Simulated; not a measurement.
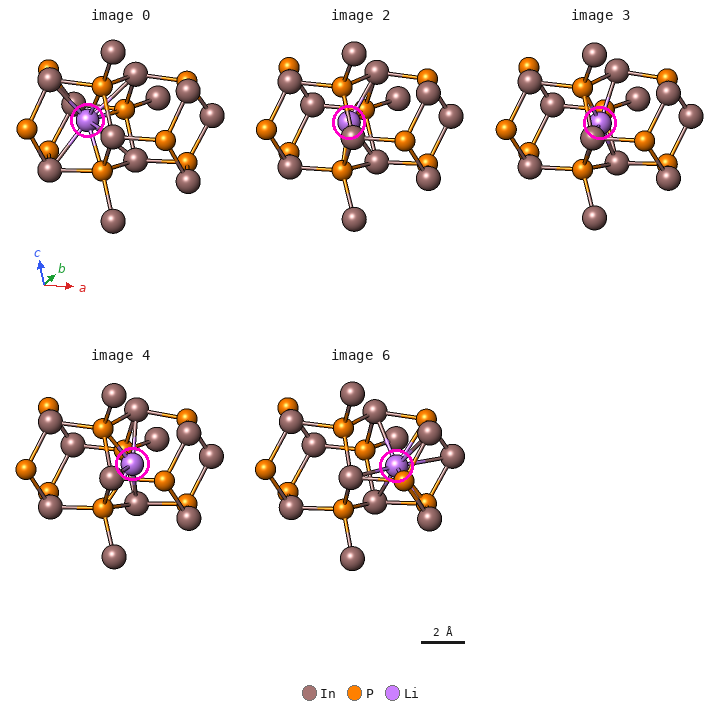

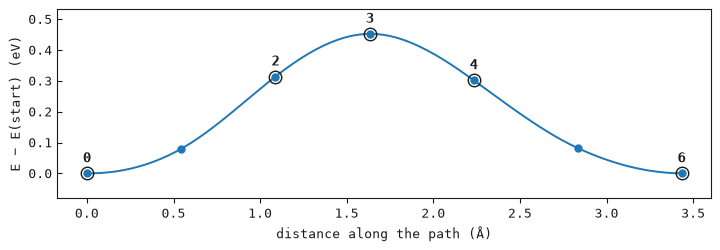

A search for the minimum-energy path of a defect cell of composition LiIn6P6 (13 atoms in the cell) by the nudged elastic band. Images are numbered from 0 (start) to 6 (end). A ball-and-stick model of the atoms within 4.7 Å of the middle of the path, seen slightly off an axis. The moving atom is ringed, with any periodic copies. Bonds to atoms that aren't drawn are left out.

All numbers below come from DFT PBEsol, scalar-relativistic, plane waves, PAW. Set-up: plane-wave cutoff 420 eV; k-point mesh 2 × 2 × 2; Gaussian smearing 0.02 eV; 5 movable images; climbing image.

**Describe the mechanism and the energy profile.**

The two ends have the same energy, and the highest point, image 3, lies 0.45 eV above the start. The Li atom travels furthest, 3.41 Å from end to end, along +a, on a straight line. At the highest image its nearest neighbour (P) is 2.36 Å away, against 2.62 Å at the start, and the surrounding atoms stand up to 0.13 Å off the mean of their end positions. The band converged in 5 iterations, with a climbing image at the top.

Limits of the set-up: the k-point mesh may be coarse for a cell with partly filled bands; the periodic images lie only 6.8 Å apart, so the values are limited by the cell's size.

The PBEsol path search behind this (13 atoms in its input) needed 76 s of wall time on 4 threads of virtual AMD Turin (Zen 5), with a peak memory of 1.6 GiB. Launch command: `dft run input.yaml --threads 4 --pin off --max-ram 10240MiB --backend cpu --events-out ev --progress --plain --runs-dir out`. The host was shared, so the time is rough. The program was a development build.
